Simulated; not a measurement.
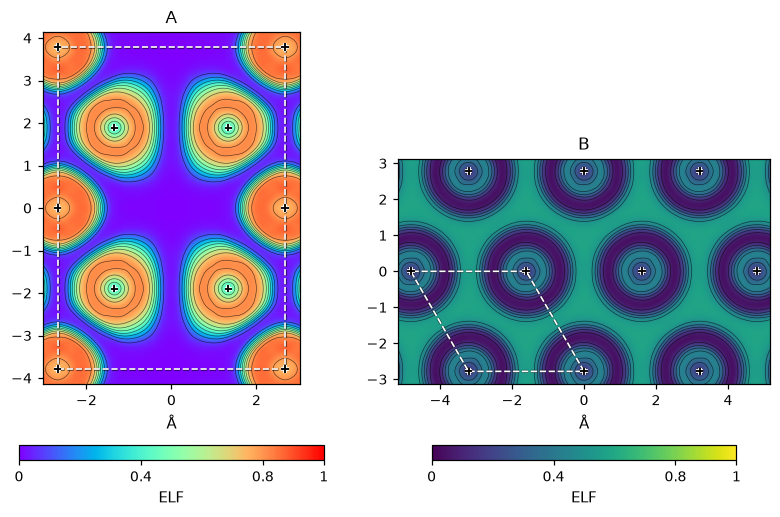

The electron localisation function of 2 systems, each on a plane through atoms (crosses mark nuclei in the plane).

Theory: DFT PBE, scalar-relativistic, plane waves, PAW.

System 1: Mg, the (001) plane of the conventional cell. Space group P6₃/mmc; a cell that goes back to a database of computed crystals (as listed there, or changed since), not necessarily the ambient phase.

```cif
data_structure
_symmetry_space_group_name_H-M 'P 1'
_symmetry_Int_Tables_number 1
_cell_length_a 3.2098
_cell_length_b 3.2098
_cell_length_c 10.3183
_cell_angle_alpha 90.000
_cell_angle_beta 90.000
_cell_angle_gamma 120.000
_cell_volume 92.06
loop_
_atom_site_label
_atom_site_type_symbol
_atom_site_fract_x
_atom_site_fract_y
_atom_site_fract_z
_atom_site_occupancy
Mg1 Mg 0.00000 0.00000 0.00000 1
Mg2 Mg 0.33333 0.66667 0.25000 1
Mg3 Mg 0.00000 0.00000 0.50000 1
Mg4 Mg 0.66667 0.33333 0.75000 1
```

System 2: CaF₂, the (101) plane of the conventional cell. Space group Fm-3m; computed pressure about 8 GPa in this cell.

```cif
data_structure
_symmetry_space_group_name_H-M 'P 1'
_symmetry_Int_Tables_number 1
_cell_length_a 5.3567
_cell_length_b 5.3567
_cell_length_c 5.3567
_cell_angle_alpha 90.000
_cell_angle_beta 90.000
_cell_angle_gamma 90.000
_cell_volume 153.71
loop_
_atom_site_label
_atom_site_type_symbol
_atom_site_fract_x
_atom_site_fract_y
_atom_site_fract_z
_atom_site_occupancy
Ca1 Ca 0.00000 0.00000 0.00000 1
Ca2 Ca 0.50000 0.50000 0.00000 1
Ca3 Ca 0.50000 0.00000 0.50000 1
Ca4 Ca 0.00000 0.50000 0.50000 1
F1 F 0.25000 0.25000 0.25000 1
F2 F 0.75000 0.75000 0.25000 1
F3 F 0.75000 0.25000 0.75000 1
F4 F 0.25000 0.75000 0.75000 1
F5 F 0.75000 0.25000 0.25000 1
F6 F 0.25000 0.75000 0.25000 1
F7 F 0.25000 0.25000 0.75000 1
F8 F 0.75000 0.75000 0.75000 1
```

Match each panel to its system.

Answer. Panel A is system 2, CaF₂: the plane holds Ca and F. Ca–F (2.32 Å): the ELF is about 0.05 at the midpoint (a largely ionic contact). Panel B is system 1, Mg: the plane holds Mg.

Of two timed runs behind this (PBE cell relaxation; inputs of 3 to 4 atoms), the shorter took 8.4 s of wall time and the longer 44 s, on one thread of AMD EPYC 7R43 (Zen 3) or Intel Xeon Platinum 8259CL (Skylake/Cascade Lake). Launch command of the longer: `dft run input.yaml --threads 1 --pin off --max-ram 2560MiB --backend cpu --events-out ev --progress --plain --runs-dir out`. The hosts were shared, and the program was a development build.
